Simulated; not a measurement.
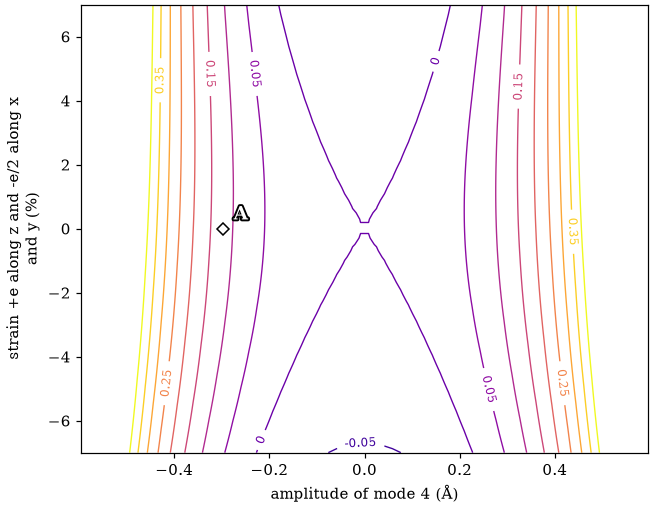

Cu3Sb (Fm-3m, No. 225; 4 atoms in the cell). The energy is mapped over a normal mode and a strain (zone-centre modes of the 4-atom cell of this scan) (x, y and z along the cube axes). Coordinates scanned: (1) amplitude of mode 4 (70 cm⁻¹), largest displacement in the unstrained cell; (2) strain +e along z and -e/2 along x and y. Nothing is relaxed (the pattern is fixed in fractional coordinates). Grid: 5 × 5 points; 15 points were computed and 10 follow by symmetry. Points are written as (first, second). All energies are given in eV per cell relative to the relaxed high-symmetry cell. The calculation used DFT PBE, scalar-relativistic, plane waves, PAW. Settings: cutoff 520 eV, k-mesh 12×12×12, gaussian smearing 0.15 eV, no spin polarisation.

In the figure: contour lines labelled in eV (none above 0.4), the point A. Between grid points the surface is interpolated.

> Which way does the force act at A, and how strong is it?

A, at (−0.297 Å, 0.0 %), is not a stationary point. The computed force is 1.1 eV for each Å towards larger values of the first coordinate and 0.0026 eV for each 1 % towards smaller values of the second coordinate.

Timing: the run behind this (4 atoms in its input) took 8.4 min on 2 threads of Arm Neoverse V2. Command: `dft run input.yaml --threads 2 --pin off --max-ram 4096MiB --backend cpu --events-out ev --progress --plain --runs-dir out`. The host was shared with other jobs. The program was a development build.
